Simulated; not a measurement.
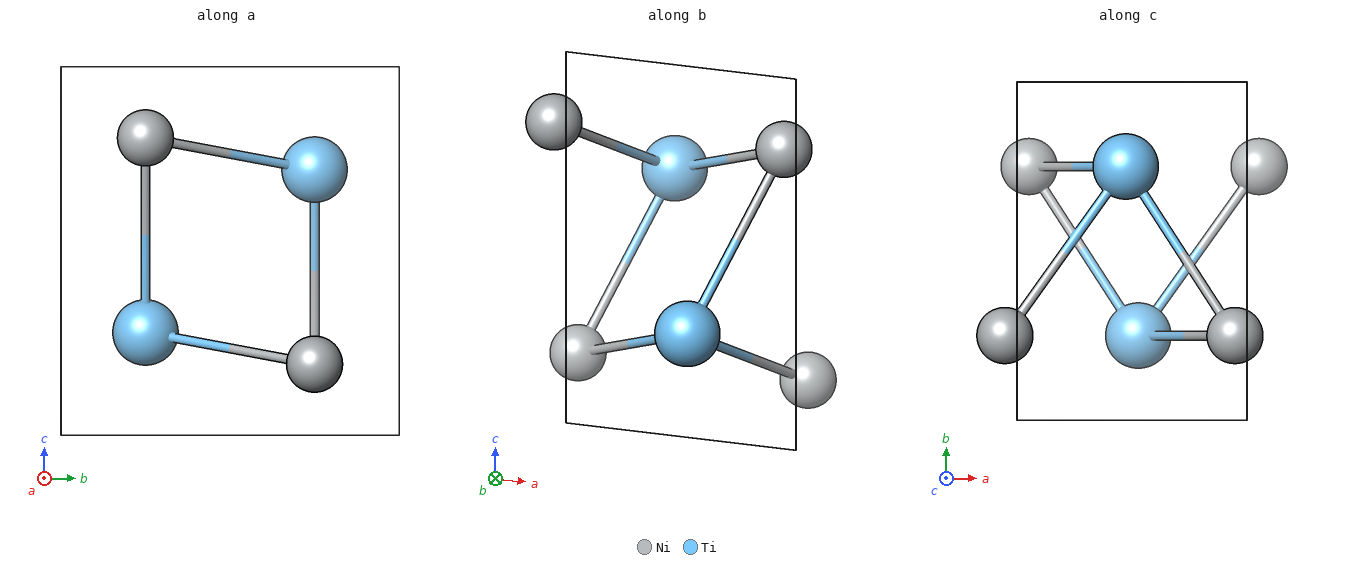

Structure drawing (ball-and-stick), viewed along the a axis, along the b axis and along the c axis. The conventional unit cell is outlined; an atom on or near a face, edge or corner is repeated at each equivalent position.

Work out the formula from the picture.

Answer. TiNi. The cell holds 2 Ti, 2 Ni, counting shared atoms by their share.

Which Bravais lattice does it have?

Answer. Primitive monoclinic.

Give the space group.

Answer. P2_1/m (No. 11), with Ni on 2e and Ti on 2e.

Starting structure: a structure as deposited in the Crystallography Open Database. Earlier steps of the study may have refined or changed the cell and positions. It was the input of a calculation with the program.

At this level of theory the cell isn't at rest (stretched, at -10 GPa), so its distances can differ from those at equilibrium, the more so the softer the solid.

The run behind this (4 atoms in its input) took 23 s (wall time) on 2 threads (processor not recorded). The command was `dft run input.yaml --threads 2 --pin off --max-ram 5120MiB --backend cpu --events-out ev --progress --plain --runs-dir out`. The program was a development build.
